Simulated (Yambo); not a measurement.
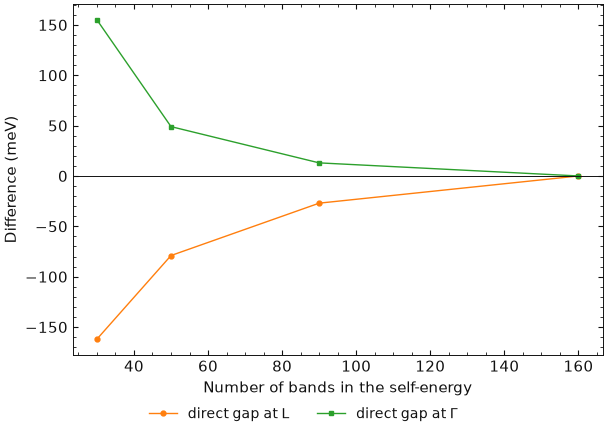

G0W0 gaps of rocksalt PbS, space group Fm-3m, 2 atoms in the primitive cell (cubic a = 5.931 Å) as the number of bands in the self-energy is raised, all else fixed. The plot shows differences from the last run. Method: PBEsol, PseudoDojo 0.4.1 SR PBEsol standard, no spin polarisation, no spin-orbit coupling, 6×6×6 k mesh, 762 eV cutoff, fixed occupations (Yambo); in the last run, G0W0 with frequency dependence of W plasmon pole, bands in the response 160, bands in the self-energy 160, cutoff of the response matrix 5 Ry and cutoff of exchange and Vxc 56 Ry.

Q: How well are these gaps converged with the number of bands in the self-energy?

A: The direct gap at L starts −162 meV from the last run and still moves by 27 meV in the last step, from 90 to 160. The direct gap at Γ starts +155 meV from the last run and still moves by 13 meV in the last step, from 90 to 160. This holds at the response cutoff of these runs; a larger one needs more bands.

| number of bands in the self-energy | direct gap at L (eV) | direct gap at Γ (eV) |
| --- | --- | --- |
| 30 | 0.232 | 7.852 |
| 50 | 0.315 | 7.746 |
| 90 | 0.367 | 7.710 |
| 160 | 0.394 | 7.697 |

The potentials hold a filled d shell without the s and p states of that shell, which can shift GW gaps by tenths of an eV, either way. Spin-orbit coupling is left out, which matters for Pb. The settings that aren't varied aren't converged either.

Run times: 4 timed runs behind this (inputs of 2 atoms) took 28 s to 1.7 min of wall time each, on one thread of Intel Xeon Platinum 8259CL (Skylake/Cascade Lake). The hosts were shared with other jobs, which can slow a run. The ground-state runs before Yambo's aren't counted.
